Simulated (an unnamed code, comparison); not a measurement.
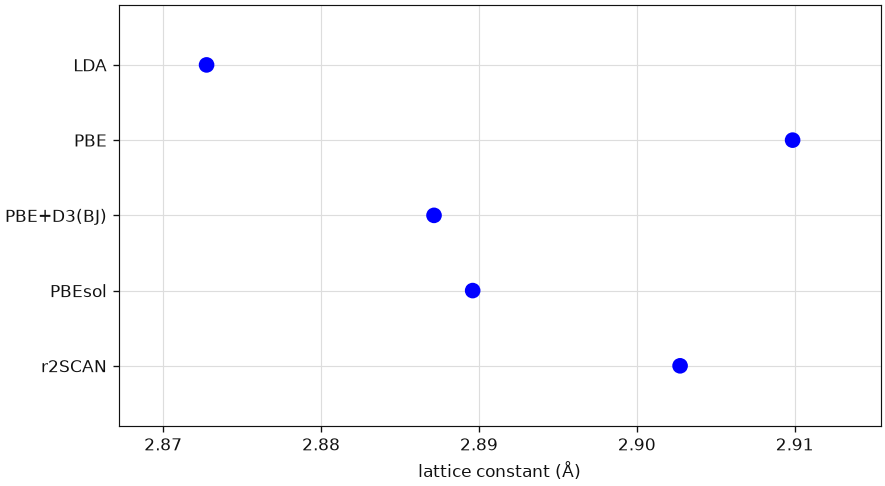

The plot gives the lattice constant a (P6_3/mmc, standard setting) of ReB₂ (hexagonal ReB2 type), space group P6_3/mmc (No. 194) by several levels of theory; the measured value is left out.

How it was computed, with the unnamed code: density functional and related methods for the ideal system with static nuclei, beside a published experiment.

The measurement: powder X-ray diffraction; commercial 99.9% purity starting powder.

Settings: LDA: 420 eV, k mesh 15×15×6, own relaxed cell; PBE: 420 eV, k mesh 15×15×6, own relaxed cell; PBE+D3(BJ): 420 eV, k mesh 15×15×6, own relaxed cell; PBEsol: 420 eV, k mesh 15×15×6, own relaxed cell; r2SCAN: 500 eV, k mesh 15×15×6, own relaxed cell.

What does the experiment give, and which level comes nearest?

The measured value is 2.901 Å. Nearest: r2SCAN. From nearest to farthest: r2SCAN 2.903 (+0.1 %); PBE 2.910 (+0.3 %); PBEsol 2.890 (−0.4 %); PBE+D3(BJ) 2.887 (−0.5 %); LDA 2.873 (−1.0 %) (values in Å). The measurement lies within the span of the levels: LDA falls short and PBE overshoots, the usual pattern of over- and underbinding.

Caveats: about the measurement and the calculation: same lattice constant of the same hexagonal phase; measured at ambient conditions, computed for static nuclei; runs made as convergence tests (coarser mesh, lower cutoff, thinner slab) are left out here.

Notes kept with the whole set of runs made for this paper; some concern runs or levels that aren't shown here:
- Warning in the output of PBE, cutoff lowered to 240 eV probe on 9×9×4, PBE, cutoff lowered to 240 eV relax on 15×15×6, PBE, cutoff lowered to 240 eV tightm on 15×15×6: Warning: basis.ecutwfc = 240 eV is below the records' recommended 420 eV, and the density's cutoff is lower with it unless basis.ecutrho_ratio is high enough to keep the records' density cutoff: compare with a run at a higher cutoff
- Cells, moduli and phonons were computed without spin-orbit coupling.
- The levels marked 'coarse k mesh' or 'cutoff lowered' are unconverged on purpose, to show what the saving costs.
- The runs used are flagged as follows: the cutoff lies below the one recommended for the datasets (PBE, cutoff lowered to 240 eV probe on 9×9×4, PBE, cutoff lowered to 240 eV relax on 15×15×6, PBE, cutoff lowered to 240 eV tightm on 15×15×6).
- The levels differ in their occupations: smearing of 0.15 eV for PBE, coarse k mesh, PBE, cutoff lowered to 240 eV, r2SCAN; smearing of 0.1 eV for LDA, PBE, PBE+D3(BJ), PBEsol.

Wall-clock times with 6 atoms in the input, where recorded: PBE single point (3 runs), 1.2 to 1.9 s each on 1 to 2 threads; r2SCAN single point, 2.9 s on 2 threads; PBE cell relaxation (5 runs), 5.5 to 69 s each on 1 to 2 threads; PBE+D3(BJ) cell relaxation, 22 s on 2 threads; PBEsol cell relaxation, 24 s on 2 threads; LDA cell relaxation, 25 s on 2 threads; r2SCAN cell relaxation (2 runs), 38 s to 1.8 min each on 2 threads. They ran on various Arm Neoverse and Intel Xeon processors. Launch command of the longest: `dft run input.yaml --threads 2 --pin off --max-ram 5120MiB --backend cpu --events-out ev --progress --plain --runs-dir out`. The times give a sense of scale, and aren't a controlled comparison. The hosts were shared, and the unnamed code was a development build.
